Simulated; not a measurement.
**Ba2PtH6: field-gradient calculation**

Ba2PtH6 (18 atoms in the cell), computed with DFT, PBE, plane waves, PAW, no spin polarisation.

The structure derives from a Materials Project entry.

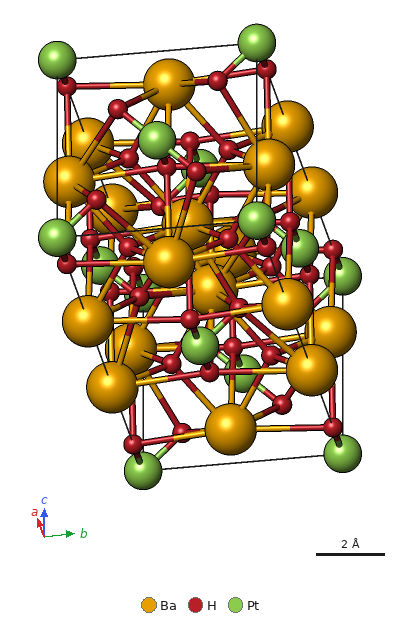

Figure 1. The input geometry (ball-and-stick view of the cell 2 times as large as that of the calculation, set on its symmetry axes, seen at an oblique angle).

## Summary

```json
{"quantity": "outcome", "value": "converged"}
{"quantity": "space group (tolerance 0.01 Å)", "value": "Cmce (64)"}
{"quantity": "electrons treated", "value": "88"}
{"quantity": "free energy", "value": "−49044.2011 eV"}
{"quantity": "Fermi energy", "value": "7.839 eV"}
{"quantity": "gap on the k-point mesh", "value": "1.86 eV"}
{"quantity": "pressure", "value": "0.22 GPa"}
{"quantity": "field gradient V_zz (10²¹ V/m²)", "value": "Ba 1.29, Ba 1.29, Ba 1.29, Ba 1.29, H 0.0259, H 0.0259, H 0.0259, H 0.0259 (the first 8 of 18 sites)"}
{"quantity": "largest force (length of the vector)", "value": "0.189 eV/Å"}
{"quantity": "hardware", "value": "1 thread of Arm Neoverse V1, 24 GiB of memory available, shared host"}
{"quantity": "wall time", "value": "39 s"}
{"quantity": "peak memory", "value": "0.63 GiB"}
```

## Remarks

Settings chosen away from the usual ones: basis.ecutwfc = "300 eV", scf.initial_density.chi_scale = 0.0. These settings are looser than, or depart from, a standard set-up, so the numbers are not reference values for this system. The program warns: the cutoff is below the recommended one; the field gradients leave out spin–orbit coupling. Spin–orbit coupling is left out, which matters for Pt.

## Input
```yaml
crystal:
  lattice:
    - [7.29643637, -3.01172773, 0.0]
    - [7.29643637, 3.01172773, 0.0]
    - [0.0, 0.0, 6.02245143]
  atoms:
    - { symbol: Ba, position: [0.14145944, 0.14145944, 0.5] }
    - { symbol: Ba, position: [0.64145944, 0.64145944, 0.0] }
    - { symbol: Ba, position: [0.85854056, 0.85854056, 0.5] }
    - { symbol: Ba, position: [0.35854056, 0.35854056, 0.0] }
    - { symbol: H, position: [0.49945195, 0.00054805, 0.75] }
    - { symbol: H, position: [0.00054805, 0.49945195, 0.25] }
    - { symbol: H, position: [0.50054805, 0.99945195, 0.25] }
    - { symbol: H, position: [0.99945195, 0.50054805, 0.75] }
    - { symbol: H, position: [0.3865431, 0.3865431, 0.5] }
    - { symbol: H, position: [0.8865431, 0.8865431, 0.0] }
    - { symbol: H, position: [0.6134569, 0.6134569, 0.5] }
    - { symbol: H, position: [0.1134569, 0.1134569, 0.0] }
    - { symbol: H, position: [0.69650851, 0.30349149, 0.69437429] }
    - { symbol: H, position: [0.30349149, 0.69650851, 0.30562571] }
    - { symbol: H, position: [0.80349149, 0.19650851, 0.19437429] }
    - { symbol: H, position: [0.19650851, 0.80349149, 0.80562571] }
    - { symbol: Pt, position: [0.5, 0.5, 0.5] }
    - { symbol: Pt, position: [0.0, 0.0, 0.0] }
kpoints:
  mp_grid: { grid: [6, 6, 5] }
scf:
  occupations: { method: fermi_dirac, width: 0.05 }
  initial_density: { chi_scale: 0.0 }
hamiltonian:
  xc: pbe
  pseudopotentials: { kind: paw }
output:
  forces: true
  stress: true
  populations: true
  efg:
    quadrupole_moments_barn: { Ba: 0.236, H: 0.00285783 }
    contact_densities: true
basis:
  ecutwfc: "300 eV"
```

Launch command:
```bash
dft run input.yaml --threads 1 --pin off --max-ram 2560MiB --backend cpu --events-out ev --progress --plain --runs-dir out
```

## What the program printed
```
Warning: basis.ecutwfc = 300 eV is below the records' recommended 420 eV, and the density's cutoff is lower with it unless basis.ecutrho_ratio is high enough to keep the records' density cutoff: compare with a run at a higher cutoff
Ba, Pt: output.efg is read without spin–orbit coupling, which moves field gradients at and beside such atoms by some per cent and up to a factor of two; PAW files take it under magnetization.noncollinear and magnetization.spin_orbit
Engine: dft, aarch64-unknown-linux-gnu
Pseudopotentials: kind: paw
Pseudopotential: Ba, paw, valence charge 10, recommended cutoff 420 eV (normal), Ba.paw
Pseudopotential: H, paw, valence charge 1, recommended cutoff 420 eV (normal), H.paw
Pseudopotential: Pt, paw, valence charge 18, recommended cutoff 420 eV (normal), Pt.paw
Functional definition: PBE
  parameter kappa = 0.804
  parameter beta = 0.06672455060314922
  exchange = pbe_x(kappa = kappa, mu = beta*pi^2/3)
  correlation = pbe_c(beta = beta)
Crystal: 18 atoms, lattice volume = 264.685 Å³
Basis set: ecut = 300 eV, 3129 PW (Γ), exchange–correlation on 90×90×72 points (8 copies of the dense FFT grid, shifted against one another)
Bands: 62, of which v1, the nominal top of the filled ones, is band 44 counted from 1 (43 counted from 0)
Symmetry: 8 space group operations
Space group: Cmce (ITA 64), of the structure as read, at distance tolerance 6.4e-5 Å
k-points: 39 of 180
Non-local potential: Ba, projectors of the file, l = 0: 3, l = 1: 2, l = 2: 2, l = 3: 2
Non-local potential: H, projectors of the file, l = 0: 2, l = 1: 1
Non-local potential: Pt, projectors of the file, l = 0: 3, l = 1: 2, l = 2: 2, l = 3: 1
PAW form: soft (Blöchl's): semilocal exchange-correlation on the pseudo side does not see the compensation charge
PAW one-centre angular grid: Ba, 194 points (default); XC on 64 Gauss nodes
PAW one-centre angular grid: H, 110 points (default); XC on 64 Gauss nodes
PAW one-centre angular grid: Pt, 590 points (default); XC on 64 Gauss nodes
Initial density: superposition of atomic densities (chi_scale 0, normalization cell)
Initial wavefunctions: pseudopotential atomic-orbital guess
Functional: x = pbe(κ = 0.804, μ = 0.2195149727645171), c = pbe(β = 0.06672455060314922)
SCF iter   1: F=—  HF=-49048.952360 eV  |F-HF|=—  |Δ(HF+E_count)|=         —  Δρ=7.90e-2  dr2=1.79e1  ethr=3.10e-3  ⟨swp⟩=8.2  Hψ=11833  notcnv=0  defer=85
preconditioner: auto → Resta (q_TF=auto, 2.271 Å⁻¹)  ε∞=3.9  [insulator: Δε(μ)=1.328 eV  Ē_g=10.696 eV  σ=0.050 eV  W_gap=1.00  n_scr=50 (ndim 8)  ℏωp=18.3 eV  f_vac=0.000  D(μ)=0.00/eV (n_scr^D=0)  ε∞_Penn≈3.9]
SCF iter   2: F=—  HF=-49045.085870 eV  |F-HF|=—  |Δ(HF+E_count)|=    3.87e0  Δρ=3.46e-2  dr2=3.50e0  ethr=3.10e-3  ⟨swp⟩=2.2  Hψ=4758  notcnv=0  defer=403
SCF iter   3: F=—  HF=-49044.175297 eV  |F-HF|=—  |Δ(HF+E_count)|=   9.11e-1  Δρ=5.49e-3  dr2=9.32e-2  ethr=3.10e-3  ⟨swp⟩=2.3  Hψ=3887  notcnv=0  defer=422
SCF iter   4: F=—  HF=-49044.194600 eV  |F-HF|=—  |Δ(HF+E_count)|=   1.93e-2  Δρ=1.65e-3  dr2=5.94e-3  ethr=1.06e-4  ⟨swp⟩=2.0  Hψ=3053  notcnv=0  defer=422
SCF iter   5: F=—  HF=-49044.200625 eV  |F-HF|=—  |Δ(HF+E_count)|=   6.02e-3  Δρ=2.00e-4  dr2=1.17e-4  ethr=6.74e-6  ⟨swp⟩=2.0  Hψ=3419  notcnv=0  defer=422
SCF iter   6: F=—  HF=-49044.200808 eV  |F-HF|=—  |Δ(HF+E_count)|=   1.83e-4  Δρ=3.96e-5  dr2=6.79e-6  ethr=1.33e-7  ⟨swp⟩=2.0  Hψ=3290  notcnv=0  defer=422
SCF iter   7: F=—  HF=-49044.201144 eV  |F-HF|=—  |Δ(HF+E_count)|=   3.36e-4  Δρ=8.18e-6  dr2=2.58e-7  ethr=7.72e-9  ⟨swp⟩=2.0  Hψ=3801  notcnv=0  defer=422
SCF iter   8: F=-49044.201144 eV  HF=-49044.201144 eV  |F-HF|=7.05e-9  |Δ(HF+E_count)|=   1.18e-7  Δρ=2.00e-6  dr2=1.04e-8  ethr=1.14e-10  ⟨swp⟩=13.9  Hψ=14093  notcnv=0
SCF 1 converged in 8 iterations: F = -49044.201144 eV  dr2 = 1.04e-8
  greatest PAW one-centre occupation: 1.000 electrons in one spin orbital (limit 2), on the Pt atom at site 17 (counted from 0), in its partial waves of l = 0
SCF converged after 8 iterations
Free energy (F): -49044.201144 eV
Harris-Foulkes:  -49044.201144 eV  (|F-HF|=7.05e-9)
Internal energy: -49044.201144 eV  (E = F + TS)
E sigma→0 (E₀):  -49044.201144 eV
Fermi energy:    7.839137 eV
--- Per-component energies (eV) ---
  E_band       = -994.084132
  E_kinetic    = 2115.992435
  E_local      = -7837.943625  (includes V_loc(G=0)·N_el)
  E_nonlocal   = 633.912040
  E_hartree    = 3056.955284
  E_xc         = -1309.242250
  E_vxc        = -1294.491719  (∫ρ·V_xc dr)
  E_paw        = -39814.480552  (= ΣΔE_a)
  E_vpaw       = -725.453366  (= ΣTr[D̂ρ^β])
  E_aug_tail   = -0.014519  (compensation charges beyond the density's cutoff)
  E_ewald      = -5889.379958
  E_smearing   = -0.000000  (= −TS)
  E_closure    = 0.000000  (closes the sum)
  Σ components = -49044.201144   (vs F -49044.201144, Δ=0.00e0)
--- Forces (eV/Å), atoms counted from 1 ---
  atom   1  Ba     0.08087997     0.00000000    -0.00000000
  atom   2  Ba     0.08087997    -0.00000000     0.00000000
  atom   3  Ba    -0.08087997    -0.00000000    -0.00000000
  atom   4  Ba    -0.08087997    -0.00000000     0.00000000
  atom   5  H     -0.00000000    -0.00702164     0.00000000
  atom   6  H      0.00000000     0.00702164     0.00000000
  atom   7  H     -0.00000000     0.00702164    -0.00000000
  atom   8  H      0.00000000    -0.00702164     0.00000000
  atom   9  H     -0.15467376     0.00000000     0.00000000
  atom  10  H     -0.15467376    -0.00000000     0.00000000
  atom  11  H      0.15467376     0.00000000     0.00000000
  atom  12  H      0.15467376     0.00000000     0.00000000
  atom  13  H      0.00000000    -0.13038534     0.13742321
  atom  14  H      0.00000000     0.13038534    -0.13742321
  atom  15  H      0.00000000     0.13038534     0.13742321
  atom  16  H      0.00000000    -0.13038534    -0.13742321
  atom  17  Pt     0.00000000     0.00000000     0.00000000
  atom  18  Pt     0.00000000     0.00000000     0.00000000
  max |Σ_I F_I| component: 2.78e-17 eV/Å
--- Stress (GPa, compression-positive) ---
        0.425415       0.000000       0.000000
        0.000000       0.115163       0.000000
        0.000000       0.000000       0.110466
  P = ⅓ Tr σ = 0.2170 GPa (2.170 kbar)
--- PAW observables at the nuclei: V_zz in 10²¹ V/m², potentials from the cell's mean, atoms counted from 1 ---
  atom   1  Ba V_zz =    +1.291571   η = 0.0959   by run symmetry: allowed   C_q = +7.3703 MHz
            electrostatic potential = -9622.767984 V   contact ρ = 2065464.433407 e/Å³
  atom   2  Ba V_zz =    +1.291571   η = 0.0959   by run symmetry: allowed   C_q = +7.3703 MHz
            electrostatic potential = -9622.767984 V   contact ρ = 2065464.433407 e/Å³
  atom   3  Ba V_zz =    +1.291571   η = 0.0959   by run symmetry: allowed   C_q = +7.3703 MHz
            electrostatic potential = -9622.767984 V   contact ρ = 2065464.433407 e/Å³
  atom   4  Ba V_zz =    +1.291571   η = 0.0959   by run symmetry: allowed   C_q = +7.3703 MHz
            electrostatic potential = -9622.767984 V   contact ρ = 2065464.433407 e/Å³
  atom   5  H  V_zz =    +0.025877   η = 0.0191   by run symmetry: allowed   C_q = +0.0018 MHz
            electrostatic potential = -46.033597 V   contact ρ = 2.779484 e/Å³
  atom   6  H  V_zz =    +0.025877   η = 0.0191   by run symmetry: allowed   C_q = +0.0018 MHz
            electrostatic potential = -46.033597 V   contact ρ = 2.779484 e/Å³
  atom   7  H  V_zz =    +0.025877   η = 0.0191   by run symmetry: allowed   C_q = +0.0018 MHz
            electrostatic potential = -46.033597 V   contact ρ = 2.779484 e/Å³
  atom   8  H  V_zz =    +0.025877   η = 0.0191   by run symmetry: allowed   C_q = +0.0018 MHz
            electrostatic potential = -46.033597 V   contact ρ = 2.779484 e/Å³
  atom   9  H  V_zz =    +1.178576   η = 0.0255   by run symmetry: allowed   C_q = +0.0814 MHz
            electrostatic potential = -44.234584 V   contact ρ = 2.810880 e/Å³
  atom  10  H  V_zz =    +1.178576   η = 0.0255   by run symmetry: allowed   C_q = +0.0814 MHz
            electrostatic potential = -44.234584 V   contact ρ = 2.810880 e/Å³
  atom  11  H  V_zz =    +1.178576   η = 0.0255   by run symmetry: allowed   C_q = +0.0814 MHz
            electrostatic potential = -44.234584 V   contact ρ = 2.810880 e/Å³
  atom  12  H  V_zz =    +1.178576   η = 0.0255   by run symmetry: allowed   C_q = +0.0814 MHz
            electrostatic potential = -44.234584 V   contact ρ = 2.810880 e/Å³
  atom  13  H  V_zz =    +1.033643   η = 0.0475   by run symmetry: allowed   C_q = +0.0714 MHz
            electrostatic potential = -43.996922 V   contact ρ = 2.764399 e/Å³
  atom  14  H  V_zz =    +1.033643   η = 0.0475   by run symmetry: allowed   C_q = +0.0714 MHz
            electrostatic potential = -43.996922 V   contact ρ = 2.764399 e/Å³
  atom  15  H  V_zz =    +1.033643   η = 0.0475   by run symmetry: allowed   C_q = +0.0714 MHz
            electrostatic potential = -43.996922 V   contact ρ = 2.764399 e/Å³
  atom  16  H  V_zz =    +1.033643   η = 0.0475   by run symmetry: allowed   C_q = +0.0714 MHz
            electrostatic potential = -43.996922 V   contact ρ = 2.764399 e/Å³
  atom  17  Pt V_zz =   +55.468740   η = 0.0951   by run symmetry: allowed
            electrostatic potential = -16110.381581 V   contact ρ = 12084645.786543 e/Å³
  atom  18  Pt V_zz =   +55.468740   η = 0.0951   by run symmetry: allowed
            electrostatic potential = -16110.381581 V   contact ρ = 12084645.786543 e/Å³
--- Band table (eV; the first three rows and the last of 39) ---
  k-point 0: bands = ["-90.4941", "-90.4941", "-44.8759", "-44.8752", "-44.8748", "-44.8746", "-44.2939", "-44.2937", "-19.5531", "-19.4920", "-19.4781", "-19.4592", "-5.2407", "-5.0938", "-5.0467", "-4.8696", "-4.8511", "-4.8163", "-4.5951", "-4.5948", "-4.5852", "-4.5242", "-4.5239", "-4.5238", "0.3214", "1.0653", "1.4417", "1.4850", "4.1480", "4.1864", "4.3317", "4.3603", "4.7649", "4.8126", "4.9810", "4.9929", "5.2423", "5.2693", "5.3664", "5.7211", "5.7910", "5.8647", "5.9322", "6.0166", "9.7884", "10.1601", "10.5332", "10.6357", "10.6484", "11.7089", "11.7090", "11.7262", "11.8298", "11.9465", "12.2298", "13.1540", "13.3406", "13.4748", "13.4934", "13.5106", "13.7394", "13.7968"]
  k-point 1: bands = ["-90.4941", "-90.4941", "-44.8751", "-44.8751", "-44.8747", "-44.8747", "-44.2939", "-44.2939", "-19.5457", "-19.4888", "-19.4852", "-19.4623", "-5.2040", "-5.0812", "-5.0063", "-4.8660", "-4.8388", "-4.8152", "-4.6488", "-4.6410", "-4.6047", "-4.5666", "-4.5591", "-4.5054", "0.4806", "1.0836", "1.4480", "1.4939", "3.9961", "4.0590", "4.2732", "4.4309", "4.7839", "4.8058", "4.9227", "5.1577", "5.2352", "5.2509", "5.3626", "5.8404", "5.8759", "5.9380", "5.9483", "6.2834", "9.6300", "10.0799", "10.1271", "10.8908", "11.0194", "11.2493", "11.3599", "11.4020", "11.9081", "12.0130", "12.6080", "12.8012", "12.9738", "13.0285", "13.0674", "13.4192", "13.5290", "13.6584"]
  k-point 2: bands = ["-90.4941", "-90.4941", "-44.8756", "-44.8753", "-44.8752", "-44.8750", "-44.2942", "-44.2940", "-19.5268", "-19.5038", "-19.4804", "-19.4705", "-5.1177", "-5.0588", "-4.8981", "-4.8796", "-4.7935", "-4.7730", "-4.7585", "-4.7551", "-4.7326", "-4.6491", "-4.5308", "-4.5048", "0.8099", "1.0433", "1.4749", "1.5005", "3.7647", "3.7698", "4.5334", "4.6230", "4.7677", "4.7960", "4.8622", "4.9811", "5.2002", "5.2056", "5.5158", "5.6962", "5.9122", "5.9499", "6.5653", "6.8198", "9.0973", "9.4746", "10.6066", "10.8740", "10.9346", "10.9663", "11.3734", "11.3895", "11.7791", "11.9247", "11.9962", "12.0653", "12.1055", "12.3675", "13.0194", "13.5123", "13.7832", "13.8437"]
  k-point 38: bands = ["-90.4941", "-90.4941", "-44.8756", "-44.8755", "-44.8752", "-44.8752", "-44.2942", "-44.2942", "-19.5070", "-19.5006", "-19.4898", "-19.4844", "-4.9601", "-4.9557", "-4.9461", "-4.9402", "-4.8908", "-4.7945", "-4.7311", "-4.7094", "-4.6769", "-4.6366", "-4.6231", "-4.6109", "0.8828", "1.0823", "1.4574", "1.4747", "3.7416", "3.7632", "4.0294", "4.4433", "4.7732", "4.8077", "5.1161", "5.2059", "5.2125", "5.2289", "5.7459", "5.8273", "5.9199", "6.0475", "6.6352", "6.7942", "8.7213", "8.9860", "10.0519", "10.4167", "10.9671", "11.3609", "11.5828", "11.7491", "11.8854", "11.9015", "12.3164", "12.8464", "13.0761", "13.1257", "13.1669", "13.3223", "13.4859", "13.5317"]
--- Löwdin populations: 18 sites ---
  site symbol       q [e]
     0     Ba      8.4095
     1     Ba      8.4095
     2     Ba      8.4095
     3     Ba      8.4095
     4      H      1.6645
     5      H      1.6645
     6      H      1.6645
     7      H      1.6645
     8      H      1.3451
     9      H      1.3451
    10      H      1.3451
    11      H      1.3451
    12      H      1.3370
    13      H      1.3370
    14      H      1.3370
    15      H      1.3370
    16     Pt     17.9871
    17     Pt     17.9871
  spilling = 0.011380 (of n_electrons = 88.000000)
```

## File populations.tsv
```
# site	symbol	l	j	q
# orbitals = lowdin
# n_electrons = 88.000000
# spilling = 0.011380
0	Ba	0_5S	-	1.969071
0	Ba	0_6S	-	0.452266
0	Ba	1_5P	-	5.988124
1	Ba	0_5S	-	1.969071
1	Ba	0_6S	-	0.452266
1	Ba	1_5P	-	5.988124
2	Ba	0_5S	-	1.969071
2	Ba	0_6S	-	0.452266
2	Ba	1_5P	-	5.988124
3	Ba	0_5S	-	1.969071
3	Ba	0_6S	-	0.452266
3	Ba	1_5P	-	5.988124
4	H	0_1S	-	1.664514
5	H	0_1S	-	1.664514
6	H	0_1S	-	1.664514
7	H	0_1S	-	1.664514
8	H	0_1S	-	1.345062
9	H	0_1S	-	1.345062
10	H	0_1S	-	1.345062
11	H	0_1S	-	1.345062
12	H	0_1S	-	1.337041
13	H	0_1S	-	1.337041
14	H	0_1S	-	1.337041
15	H	0_1S	-	1.337041
16	Pt	0_5S	-	1.965878
16	Pt	0_6S	-	0.917782
16	Pt	1_5P	-	5.995560
16	Pt	2_5D	-	9.107883
17	Pt	0_5S	-	1.965878
17	Pt	0_6S	-	0.917782
17	Pt	1_5P	-	5.995560
17	Pt	2_5D	-	9.107883
```
